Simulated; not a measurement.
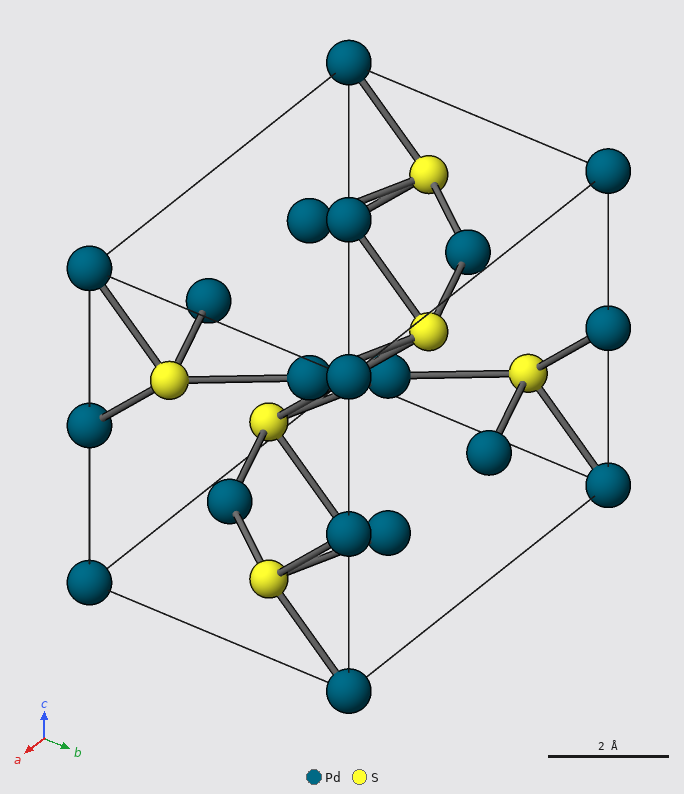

Drawn in the ball-and-stick manner and seen along [111]. Thin lines show the conventional unit cell, with boundary atoms drawn in all their periodic places.

Unit-cell dimensions: a = 7.369 Å, b = 5.350 Å, c = 6.416 Å, α = 90.00°, β = 90.00°, γ = 90.00°.

Contacts drawn as bonds: Pd–S up to 2.95 Å (cut-off distances).

The composition is Pd₃S.

Q: To which lattice type does it belong?

A: Base-centred orthorhombic.

Q: What is Pd bonded to?

A: Two S at about 2.3 to 2.4 Å. Not all metal-metal contacts are counted.

Q: In how many dimensions do the bonds extend?

A: The bonds build a three-dimensional framework.

Source of the structure: a structure listed in the Materials Project. Earlier steps of the study may have refined or changed the cell and positions. The program was used for an electronic-structure calculation on it.

The r2SCAN single point behind this (8 atoms in its input) took 47 s on 4 threads of Intel Xeon Platinum 8259CL (Skylake/Cascade Lake), with a peak memory of 1.1 GiB. The host was shared, so the time is rough. The program was a development build.
